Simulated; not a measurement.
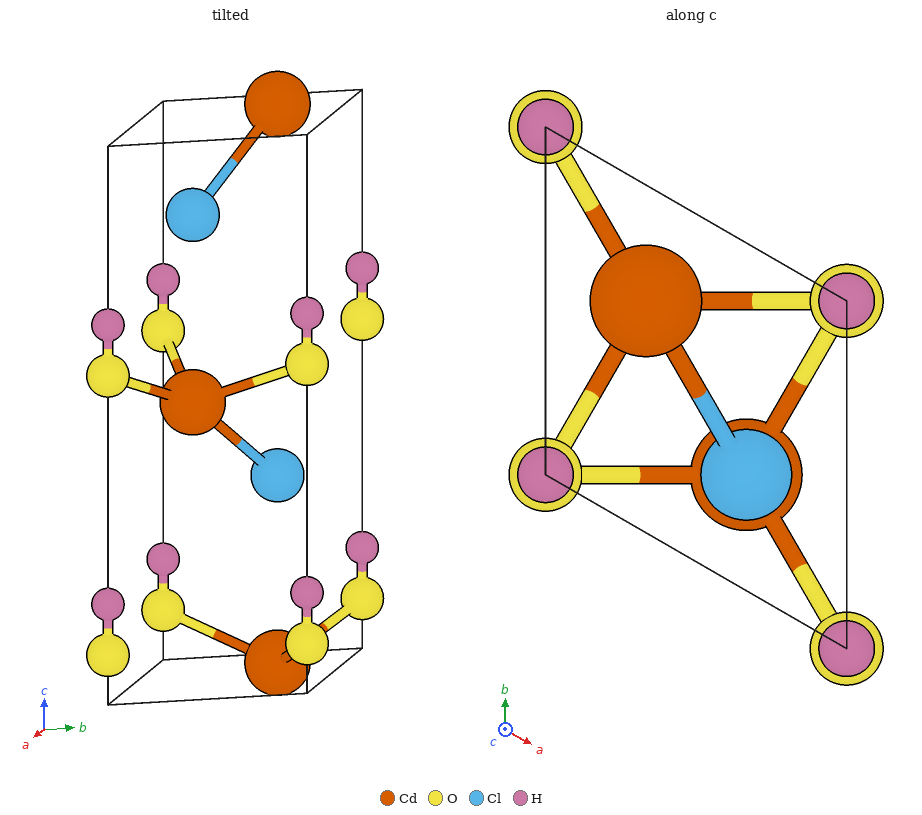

Drawn in the ball-and-stick manner and seen slightly off an axis and along the c axis. The wireframe shows the conventional unit cell. Cell: a = 3.66 Å, b = 3.66 Å, c = 10.22 Å, α = 90.00°, β = 90.00°, γ = 120.00°.

Shown is a structure as deposited in the Crystallography Open Database, scaled to 99.7 % of the listed volume, as it stood before any relaxation. It went into a calculation with the program.

### Describe the crystal.

The material is CdHClO. Its lattice is primitive hexagonal, its space group P6_3mc (No. 186). Cell content 2 Cd, 2 H, 2 Cl, 2 O; Z = 2. Each Cd has three O and three Cl in a distorted octahedral arrangement (about 2.3 Å to O, 2.7 Å to Cl). O bonds to three Cd and one H in a distorted tetrahedral arrangement (about 2.3 Å to Cd, 0.9 Å to H). Cl is coordinated by three Cd in a trigonal pyramidal arrangement at about 2.7 Å. Every H atom has one O at about 0.9 Å as neighbours. The contacts within bonding distance build CdHClO layers parallel to (001).

All computed values are from the program, DFT, PAW plane waves, r2SCAN. Settings: a 500 eV plane-wave basis, an 8×8×3 k-point grid, Gaussian smearing of 0.072 eV, no spin polarisation.

### Is the electronic structure metallic or gapped?

An insulator at this level, with a gap of 3.22 eV on the k-mesh.

### Give the Bader charge of each element.

Cd +1.31 e; H +0.60 e; Cl -0.67 e; O -1.24 e.

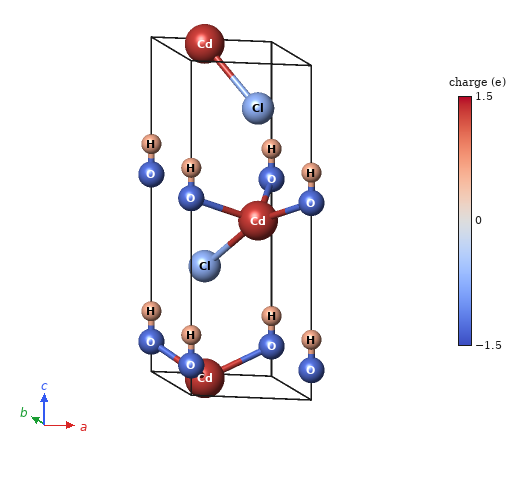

The atoms coloured by those charges. The run's cell of 8 atoms is drawn.

### Can this geometry be taken as optimised?

No. The largest force is 2.28 eV/Å. The pressure is 2.7 GPa, so the cell would expand. The stress isn't hydrostatic: its largest component is 6.2 GPa in size.

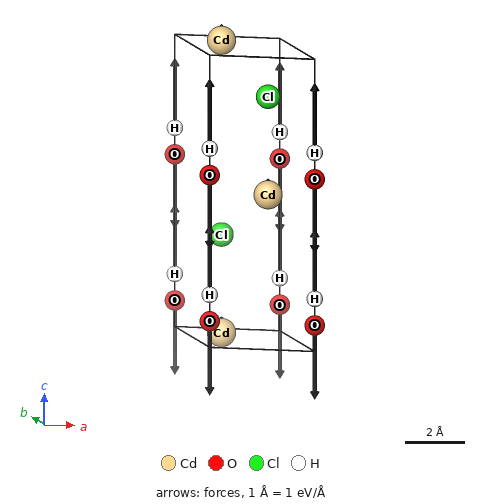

The forces as arrows. The run's cell of 8 atoms is drawn.

The run behind this (8 atoms in its input) took 2.5 min on one thread (processor not recorded). The program was a development build.
